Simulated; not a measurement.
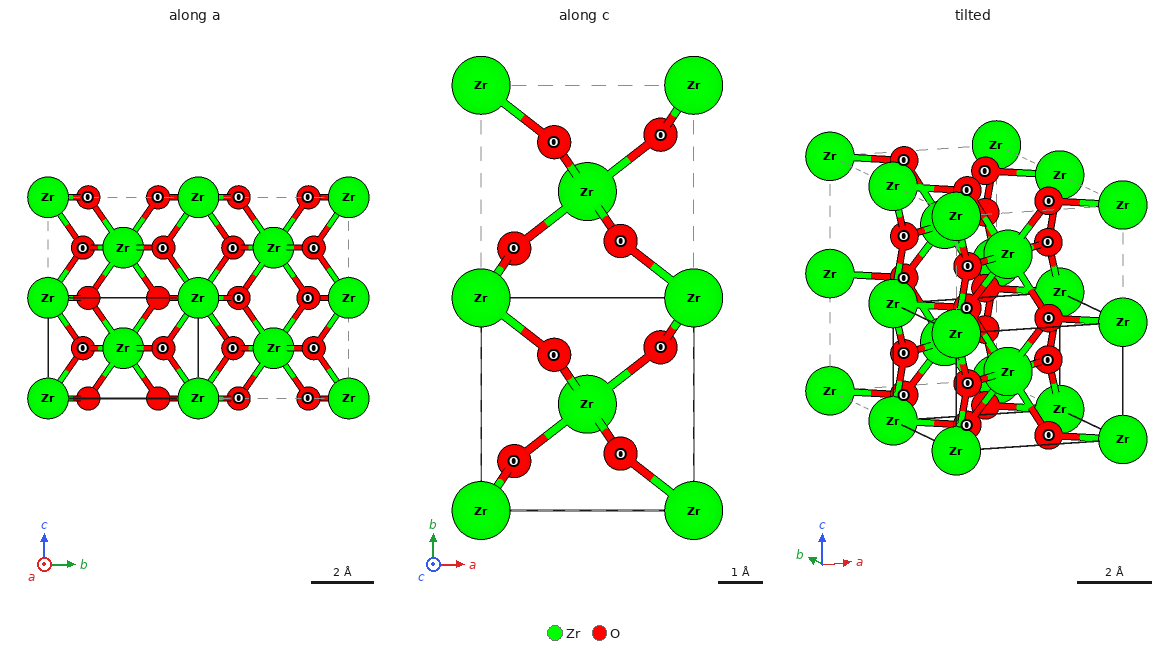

A ball-and-stick rendering, viewed along the a axis, along the c axis and slightly off an axis. The solid frame is a single conventional unit cell within a 1×2×2 block. Cell: a = 4.868 Å, b = 4.868 Å, c = 3.257 Å, α = 90.00°, β = 90.00°, γ = 90.00°.

Its composition is ZrO₂. The atoms follow space group Pnnm (No. 58); the Bravais lattice is primitive orthorhombic. In the cell are 2 Zr, 4 O, which makes 2 formula units. Zr bonds to six O in a distorted octahedral arrangement at about 2.1 Å. The neighbours of O are three Zr at about 2.1 Å. Some metal-metal contacts may not be counted. The bonds build a three-dimensional framework.

The structure comes from a structure listed in the Materials Project. The cell was then strained or its atoms displaced on purpose. It went into a calculation with the program.

At this level of theory the run's own cell isn't at rest (stretched, at -4 GPa), so its distances can differ from those at equilibrium, the more so the softer the solid.

A run of the r2SCAN single point behind this (6 atoms in its input) took 8.4 s (wall time) on 2 threads of AMD EPYC 7R32 (Zen 2), with a peak memory of 0.65 GiB. The host was shared with other jobs. The program was a development build.
